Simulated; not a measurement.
# Calculations on Ga27As26C and related structures

### Relaxation

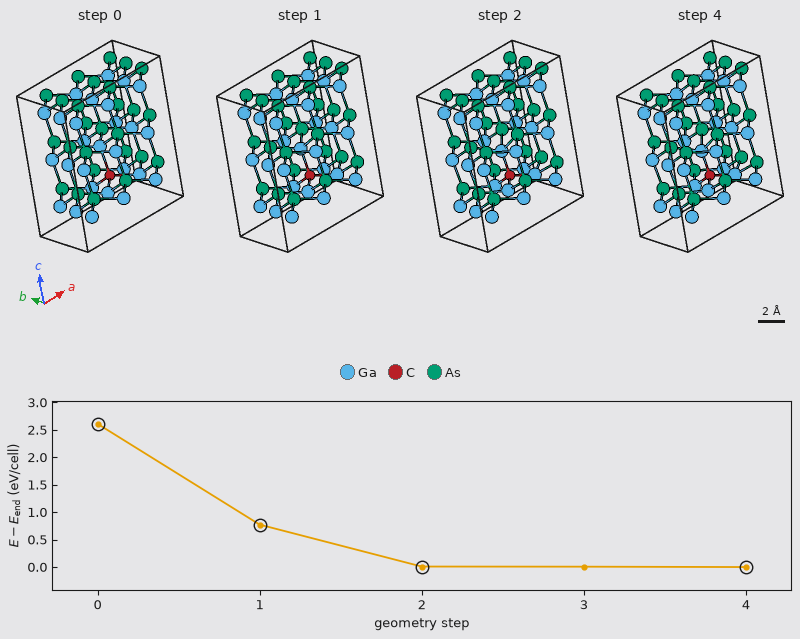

Frames of a relaxation of a defect cell of composition Ga27As26C (cell charge −1), marked on the history of the run. The picture is a ball-and-stick view of the cell of the calculation (origin shifted), seen slightly off an axis.

All numbers below come from DFT, PBE, plane-wave PAW, default files, scalar-relativistic, frozen cores. Set-up: plane-wave cutoff 420 eV; k-point mesh 3 × 3 × 3; occupations fermi dirac; smearing width 0.01 eV; no spin polarisation; potentials kind: paw, frozen_core: stored; atoms relaxed in a fixed cell; force threshold 0.02 eV/Å; at most 50 steps.

Question: What happens along the run?

Answer: The largest moves, 0.39 Å, are those of Ga atoms. By element the largest moves are Ga 0.39 Å, As 0.08 Å. C stays in place. The lattice vectors keep their values. Near-neighbour distances that change, for instance: C–Ga 2.448 → 2.058 Å, As–Ga 2.448 → 2.528 Å, As–Ga 2.448 → 2.488 Å, As–Ga 2.448 → 2.455 Å. Bond angles that change, for instance: Ga–As–Ga 109.5° → 119.0°, As–Ga–As 109.5° → 100.6°, C–Ga–As 109.5° → 117.3°. After 4 geometry steps the energy has fallen by 2.611 eV per cell of the calculation. The largest force component goes from 1.6 to 0.0053 eV/Å. Cost: 4 min on 4 threads of Intel(R) Xeon(R) 6975P-C (Granite Rapids) (shared host), peak memory 5.5 GiB. From step 0 to 1: Ga atoms move most (0.20 Å), energy −1.837 eV per cell of the calculation. From step 1 to 2: Ga atoms move most (0.20 Å), energy −0.765 eV per cell of the calculation. From step 2 to 4: energy −9.3 meV per cell of the calculation.

```json
{"step": "0", "E − E(0), meV/atom": "0.00", "largest force component, eV/Å": "1.5814"}
{"step": "1", "E − E(0), meV/atom": "-34.02", "largest force component, eV/Å": "0.9848"}
{"step": "2", "E − E(0), meV/atom": "-48.18", "largest force component, eV/Å": "0.0680"}
{"step": "3", "E − E(0), meV/atom": "-48.22", "largest force component, eV/Å": "0.0581"}
{"step": "4", "E − E(0), meV/atom": "-48.35", "largest force component, eV/Å": "0.0053"}
```

Limits of the set-up: the cell is charged, on a uniform background, and energies carry no finite-size correction.

### Relaxation

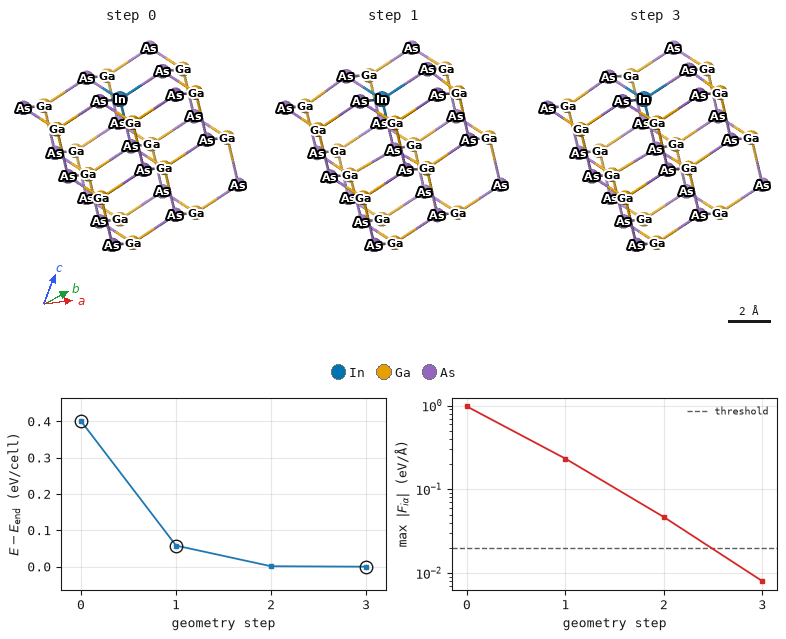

Frames of a relaxation of a defect cell of composition InGa$_{26}$As$_{27}$, marked on the history of the run. A ball-and-stick model of the atoms within 5.8 Å of the atom that moves most (axes of the cell of the calculation), seen from a free direction.

Computed with an electronic-structure code, DFT, PBE, plane-wave PAW, default files, scalar-relativistic, frozen cores. Settings: plane-wave cutoff 420 eV; k-point mesh 3 × 3 × 3; occupations fermi dirac; smearing width 0.01 eV; no spin polarisation; potentials kind: paw, frozen_core: stored; atoms relaxed in a fixed cell; force threshold 0.02 eV/Å; at most 50 steps.

What happens along the run?

Answer. After 3 geometry steps the energy has fallen by 0.401 eV per cell of the calculation. The largest force component goes from 0.98 to 0.008 eV/Å. The largest moves, 0.12 Å, are those of As atoms. Largest moves by element: As 0.12 Å, Ga 0.02 Å. In stays in place. The cell stays as it was. Among the contacts that change: As–In 2.448 → 2.573 Å, As–Ga 2.448 → 2.429 Å. Bond angles that change, for instance: As–Ga–As 109.5° → 106.6°, In–As–Ga 109.5° → 107.0°, Ga–As–Ga 109.5° → 111.8°. Cost: 3.3 min on 4 threads of Intel(R) Xeon(R) 6975P-C (Granite Rapids), with other jobs on the host, peak memory 5.5 GiB. From step 0 to 1: As atoms move most (0.17 Å), energy −0.343 eV per cell of the calculation. From step 1 to 3: As atoms move most (0.04 Å), energy −58.1 meV per cell of the calculation.

| step | E − E(0), meV/atom | largest force component, eV/Å |
| --- | --- | --- |
| 0 | 0.00 | 0.9750 |
| 1 | -6.35 | 0.2323 |
| 2 | -7.41 | 0.0466 |
| 3 | -7.43 | 0.0080 |

### Defect

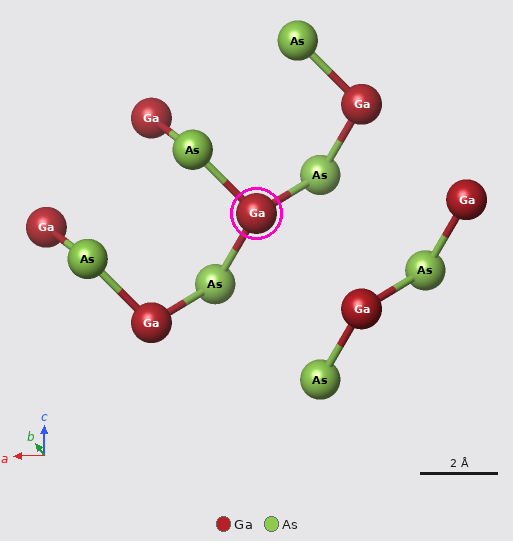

Perfect GaAs. A ball-and-stick model of the atoms within 6.0 Å of one point, in a slice 3.4 Å thick across the line of sight, seen from a free direction.

The calculation used an electronic-structure code, DFT, PBE, plane-wave PAW, default files, scalar-relativistic, frozen cores. Set-up: plane-wave cutoff 420 eV; k-point mesh 3 × 3 × 3; occupations fermi dirac; smearing width 0.01 eV; no spin polarisation. A uniform background neutralises the charged cell. The axes drawn are those of the host's conventional cell.

A gallium atom is replaced by cadmium at the ringed place, in charge state −1. The supercell has 54 sites, and the atoms are relaxed at the host's cell.

How do the neighbours respond?

In the host the Ga atom has 4 As at 2.45 Å; the Cd atom ends with 4 As at 2.54 Å. Of the host's atoms, an arsenic atom moves furthest from its site, by 0.09 Å. Relaxing the atoms from the host's sites lowers the energy by 0.29 eV.

The relaxed defect, seen from the same direction:

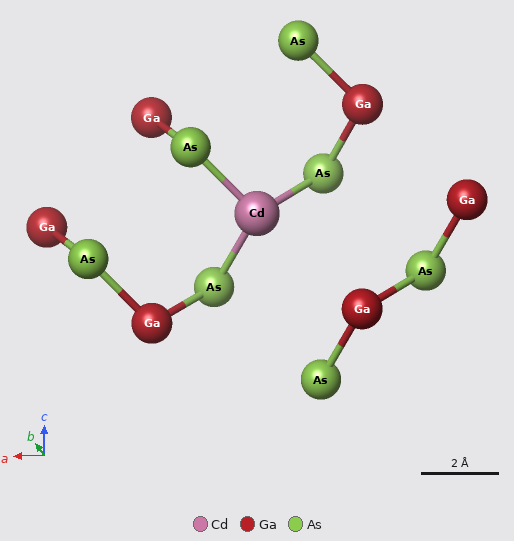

Limits of the set-up: the cell is charged, on a uniform background, and energies carry no finite-size correction.
